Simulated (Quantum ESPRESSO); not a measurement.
## BeS: band-structure run (part 1 of 2)

BeS (F-43m, 2 atoms in the cell), computed with Kohn-Sham DFT of a periodic cell, LDA, GBRV 1.5 LDA, no spin polarisation (Quantum ESPRESSO 7.5).

The structure derives from an entry of the Crystallography Open Database.

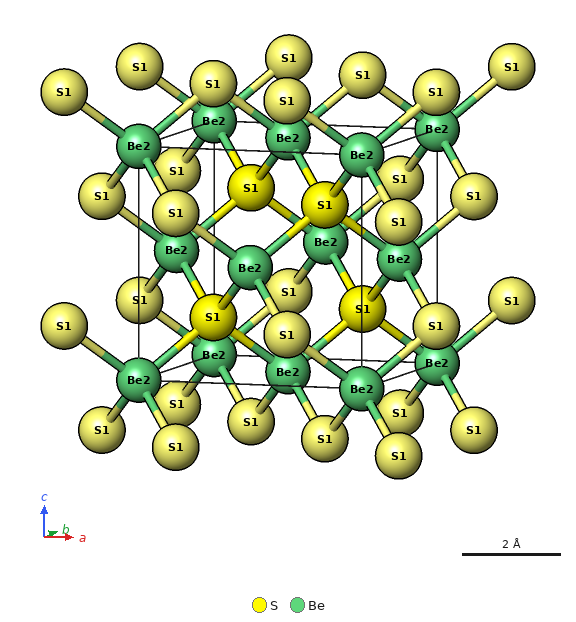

The structure (ball-and-stick view of the cell 4 times as large as that of the calculation, set on its symmetry axes, seen slightly off an axis; neighbours outside the cell are drawn fainter; atoms are numbered from 1 in the order of the input). Near neighbours in the crystal (not all of them lie inside the picture): S has 4 Be at 2.10 Å; Be has 4 S at 2.10 Å.

Results in brief

| quantity | value |
| --- | --- |
| outcome | converged |
| space group (tolerance 0.01 Å) | F-43m (216) |
| electrons treated | 10 |
| free energy | −710.8890 eV |
| Fermi energy of the self-consistent step | 6.564 eV |
| gap on the k-point mesh | 2.99 eV |
| gap on the band path | 2.90 eV |
| pressure | −3.19 GPa |
| largest force (length of the vector) | under 0.001 eV/Å |
| hardware | 2 threads of Intel Xeon @ 2.50GHz (Skylake/Cascade Lake), 64 GiB of memory available, shared host |
| wall time | 16 s (CPU time 29 s) |
| peak memory | 0.18 GiB |

The input
```
&CONTROL
  calculation = 'scf'
  prefix = 'pwscf'
  outdir = './tmp'
  pseudo_dir = './pseudo'
  tprnfor = .true.
  tstress = .true.
  disk_io = 'low'
/
&SYSTEM
  ibrav = 0
  nat = 2
  ntyp = 2
  ecutwfc = 45
  ecutrho = 360
  nbnd = 10
  occupations = 'smearing'
  smearing = 'fd'
  degauss = 0.00367493
/
&ELECTRONS
  conv_thr = 4d-10
  electron_maxstep = 120
  mixing_beta = 0.5
/
ATOMIC_SPECIES
S     32.0600 s_lda_v1.4.uspp.F.UPF
Be     9.0122 be_lda_v1.4.uspp.F.UPF
CELL_PARAMETERS angstrom
   0.0000000000    2.4250000000    2.4250000000
   2.4250000000    0.0000000000    2.4250000000
   2.4250000000    2.4250000000    0.0000000000
ATOMIC_POSITIONS crystal
S      0.7500000000    0.7500000000    0.7500000000
Be     0.0000000000    0.0000000000    0.0000000000
K_POINTS automatic
9 9 9 0 0 0
```

File bands.in
```
&CONTROL
  calculation = 'bands'
  prefix = 'pwscf'
  outdir = './tmp'
  pseudo_dir = './pseudo'
  disk_io = 'low'
  verbosity = 'high'
/
&SYSTEM
  ibrav = 0
  nat = 2
  ntyp = 2
  ecutwfc = 45
  ecutrho = 360
  nbnd = 10
  occupations = 'smearing'
  smearing = 'fd'
  degauss = 0.00367493
/
&ELECTRONS
  conv_thr = 1d-08
  electron_maxstep = 120
  mixing_beta = 0.5
  diago_full_acc = .true.
  startingwfc = 'random'
/
ATOMIC_SPECIES
S     32.0600 s_lda_v1.4.uspp.F.UPF
Be     9.0122 be_lda_v1.4.uspp.F.UPF
CELL_PARAMETERS angstrom
   0.0000000000    2.4250000000    2.4250000000
   2.4250000000    0.0000000000    2.4250000000
   2.4250000000    2.4250000000    0.0000000000
ATOMIC_POSITIONS crystal
S      0.7500000000    0.7500000000    0.7500000000
Be     0.0000000000    0.0000000000    0.0000000000
K_POINTS crystal
60
 0.0000000000  0.0000000000  0.0000000000 1
 0.0625000000  0.0000000000  0.0625000000 1
 0.1250000000  0.0000000000  0.1250000000 1
 0.1875000000  0.0000000000  0.1875000000 1
 0.2500000000  0.0000000000  0.2500000000 1
 0.3125000000  0.0000000000  0.3125000000 1
 0.3750000000  0.0000000000  0.3750000000 1
 0.4375000000  0.0000000000  0.4375000000 1
 0.5000000000  0.0000000000  0.5000000000 1
 0.5000000000  0.0625000000  0.5625000000 1
 0.5000000000  0.1250000000  0.6250000000 1
 0.5000000000  0.1875000000  0.6875000000 1
 0.5000000000  0.2500000000  0.7500000000 1
 0.4375000000  0.3125000000  0.7500000000 1
 0.3750000000  0.3750000000  0.7500000000 1
 0.3375000000  0.3375000000  0.6750000000 1
 0.3000000000  0.3000000000  0.6000000000 1
 0.2625000000  0.2625000000  0.5250000000 1
 0.2250000000  0.2250000000  0.4500000000 1
 0.1875000000  0.1875000000  0.3750000000 1
 0.1500000000  0.1500000000  0.3000000000 1
 0.1125000000  0.1125000000  0.2250000000 1
 0.0750000000  0.0750000000  0.1500000000 1
 0.0375000000  0.0375000000  0.0750000000 1
 0.0000000000  0.0000000000  0.0000000000 1
 0.0625000000  0.0625000000  0.0625000000 1
 0.1250000000  0.1250000000  0.1250000000 1
 0.1875000000  0.1875000000  0.1875000000 1
 0.2500000000  0.2500000000  0.2500000000 1
 0.3125000000  0.3125000000  0.3125000000 1
 0.3750000000  0.3750000000  0.3750000000 1
 0.4375000000  0.4375000000  0.4375000000 1
 0.5000000000  0.5000000000  0.5000000000 1
 0.5250000000  0.4500000000  0.5250000000 1
 0.5500000000  0.4000000000  0.5500000000 1
 0.5750000000  0.3500000000  0.5750000000 1
 0.6000000000  0.3000000000  0.6000000000 1
 0.6250000000  0.2500000000  0.6250000000 1
 0.5833333333  0.2500000000  0.6666666667 1
 0.5416666667  0.2500000000  0.7083333333 1
 0.5000000000  0.2500000000  0.7500000000 1
 0.5000000000  0.2857142857  0.7142857143 1
 0.5000000000  0.3214285714  0.6785714286 1
 0.5000000000  0.3571428571  0.6428571429 1
 0.5000000000  0.3928571429  0.6071428571 1
 0.5000000000  0.4285714286  0.5714285714 1
 0.5000000000  0.4642857143  0.5357142857 1
 0.5000000000  0.5000000000  0.5000000000 1
 0.4821428571  0.4821428571  0.5357142857 1
 0.4642857143  0.4642857143  0.5714285714 1
 0.4464285714  0.4464285714  0.6071428571 1
 0.4285714286  0.4285714286  0.6428571429 1
 0.4107142857  0.4107142857  0.6785714286 1
 0.3928571429  0.3928571429  0.7142857143 1
 0.3750000000  0.3750000000  0.7500000000 1
 0.6250000000  0.2500000000  0.6250000000 1
 0.5937500000  0.1875000000  0.5937500000 1
 0.5625000000  0.1250000000  0.5625000000 1
 0.5312500000  0.0625000000  0.5312500000 1
 0.5000000000  0.0000000000  0.5000000000 1
```

Run as:
```bash
OMP_NUM_THREADS=1 mpirun -n 2 pw.x -nk 2 -in pw.in > pw.out
OMP_NUM_THREADS=1 mpirun -n 2 pw.x -nk 2 -in bands.in > bands.out
```

Output
```
This program is part of the open-source Quantum ESPRESSO suite
     for quantum simulation of materials; please cite
         "P. Giannozzi et al., J. Phys.:Condens. Matter 21 395502 (2009);
         "P. Giannozzi et al., J. Phys.:Condens. Matter 29 465901 (2017);
         "P. Giannozzi et al., J. Chem. Phys. 152 154105 (2020);
          URL
     in publications or presentations arising from this work. More details at

     Message from routine setup:
     using ibrav=0 with symmetry is DISCOURAGED, use correct ibrav instead

     K-points division:     npool     =       2
     Subspace diagonalization in iterative solution of the eigenvalue problem:
     a serial algorithm will be used

     G-vector sticks info
     --------------------
     sticks:   dense  smooth     PW     G-vecs:    dense   smooth      PW
     Sum        1039     511    163                22219     7799    1411

     Using Slab Decomposition

     bravais-lattice index     =            0
     lattice parameter (alat)  =       6.4808  a.u.
     unit-cell volume          =     192.4695 (a.u.)^3
     number of atoms/cell      =            2
     number of atomic types    =            2
     number of electrons       =        10.00
     number of Kohn-Sham states=           10
     kinetic-energy cutoff     =      45.0000  Ry
     charge density cutoff     =     360.0000  Ry
     scf convergence threshold =      4.0E-10
     mixing beta               =       0.5000
     number of iterations used =            8  plain     mixing
     Exchange-correlation=  SLA  PZ   NOGX NOGC
                           (   1   1   0   0   0   0   0)

     celldm(1)=   6.480755  celldm(2)=   0.000000  celldm(3)=   0.000000
     celldm(4)=   0.000000  celldm(5)=   0.000000  celldm(6)=   0.000000

     crystal axes: (cart. coord. in units of alat)
               a(1) = (   0.000000   0.707107   0.707107 )
               a(2) = (   0.707107   0.000000   0.707107 )
               a(3) = (   0.707107   0.707107   0.000000 )

     reciprocal axes: (cart. coord. in units 2 pi/alat)
               b(1) = ( -0.707107  0.707107  0.707107 )
               b(2) = (  0.707107 -0.707107  0.707107 )
               b(3) = (  0.707107  0.707107 -0.707107 )

     PseudoPot. # 1 for S  read from file:
     s_lda_v1.4.uspp.F.UPF
     Pseudo is Ultrasoft + core correction, Zval =  6.0
     Generated by new atomic code, or converted to UPF format
     Using radial grid of  907 points,  6 beta functions with:
                l(1) =   0
                l(2) =   0
                l(3) =   1
                l(4) =   1
                l(5) =   2
                l(6) =   2
     Q(r) pseudized with  8 coefficients,  rinner =    1.300   1.300   1.300
                                                       1.300   1.300

     PseudoPot. # 2 for Be read from file:
     be_lda_v1.4.uspp.F.UPF
     Pseudo is Ultrasoft, Zval =  4.0
     Generated by new atomic code, or converted to UPF format
     Using radial grid of  769 points,  6 beta functions with:
                l(1) =   0
                l(2) =   0
                l(3) =   0
                l(4) =   1
                l(5) =   1
                l(6) =   2
     Q(r) pseudized with 10 coefficients,  rinner =    1.000   1.000   1.000
                                                       1.000   1.000

     atomic species   valence    mass     pseudopotential
     S                 6.00    32.06000     S ( 1.00)
     Be                4.00     9.01220     Be( 1.00)

     24 Sym. Ops. (no inversion) found

   Cartesian axes

     site n.     atom                  positions (alat units)
         1        S      tau(   1) = (   1.0606602   1.0606602   1.0606602  )
         2        Be     tau(   2) = (   0.0000000   0.0000000   0.0000000  )

     number of k points=    35  Fermi-Dirac smearing, width (Ry)=  0.0037
                       cart. coord. in units 2pi/alat
        k(    1) = (   0.0000000   0.0000000   0.0000000), wk =   0.0027435
        k(    2) = (   0.0785674   0.0785674  -0.0785674), wk =   0.0219479
        k(    3) = (   0.1571348   0.1571348  -0.1571348), wk =   0.0219479
        k(    4) = (   0.2357023   0.2357023  -0.2357023), wk =   0.0219479
        k(    5) = (   0.3142697   0.3142697  -0.3142697), wk =   0.0219479
        k(    6) = (   0.1571348   0.0000000  -0.0000000), wk =   0.0164609
        k(    7) = (   0.2357023   0.0785674  -0.0785674), wk =   0.0658436
        k(    8) = (   0.3142697   0.1571348  -0.1571348), wk =   0.0658436
        k(    9) = (   0.3928371   0.2357023  -0.2357023), wk =   0.0658436
        k(   10) = (  -0.2357023  -0.3928371   0.3928371), wk =   0.0658436
        k(   11) = (  -0.1571348  -0.3142697   0.3142697), wk =   0.0658436
        k(   12) = (  -0.0785674  -0.2357023   0.2357023), wk =   0.0658436
        k(   13) = (  -0.0000000  -0.1571348   0.1571348), wk =   0.0329218
        k(   14) = (   0.3142697   0.0000000  -0.0000000), wk =   0.0164609
        k(   15) = (   0.3928371   0.0785674  -0.0785674), wk =   0.0658436
        k(   16) = (   0.4714045   0.1571348  -0.1571348), wk =   0.0658436
        k(   17) = (  -0.1571348  -0.4714045   0.4714045), wk =   0.0658436
        k(   18) = (  -0.0785674  -0.3928371   0.3928371), wk =   0.0658436
        k(   19) = (  -0.0000000  -0.3142697   0.3142697), wk =   0.0329218
        k(   20) = (   0.4714045   0.0000000  -0.0000000), wk =   0.0164609
        k(   21) = (   0.5499719   0.0785674  -0.0785674), wk =   0.0658436
        k(   22) = (  -0.0785674  -0.5499719   0.5499719), wk =   0.0658436
        k(   23) = (  -0.0000000  -0.4714045   0.4714045), wk =   0.0329218
        k(   24) = (   0.6285394   0.0000000  -0.0000000), wk =   0.0164609
        k(   25) = (  -0.0000000  -0.6285394   0.6285394), wk =   0.0329218
        k(   26) = (   0.3142697   0.1571348  -0.0000000), wk =   0.0658436
        k(   27) = (   0.3928371   0.2357023  -0.0785674), wk =   0.1316872
        k(   28) = (  -0.2357023  -0.3928371   0.5499719), wk =   0.1316872
        k(   29) = (   0.4714045   0.1571348  -0.0000000), wk =   0.0658436
        k(   30) = (  -0.1571348  -0.4714045   0.6285394), wk =   0.1316872
        k(   31) = (  -0.0785674  -0.3928371   0.5499719), wk =   0.1316872
        k(   32) = (   0.0000000  -0.3142697   0.4714045), wk =   0.0658436
        k(   33) = (  -0.0785674  -0.5499719   0.7071068), wk =   0.0658436
        k(   34) = (  -0.0000000  -0.4714045   0.6285394), wk =   0.0658436
        k(   35) = (  -0.0785674  -0.3928371   0.7071068), wk =   0.0658436

     Dense  grid:    22219 G-vectors     FFT dimensions: (  40,  40,  40)

     Smooth grid:     7799 G-vectors     FFT dimensions: (  27,  27,  27)

     Initial potential from superposition of free atoms

     starting charge       9.9998, renormalised to      10.0000
     Starting wfcs are    9 randomized atomic wfcs +    1 random wfcs

     Self-consistent Calculation
```
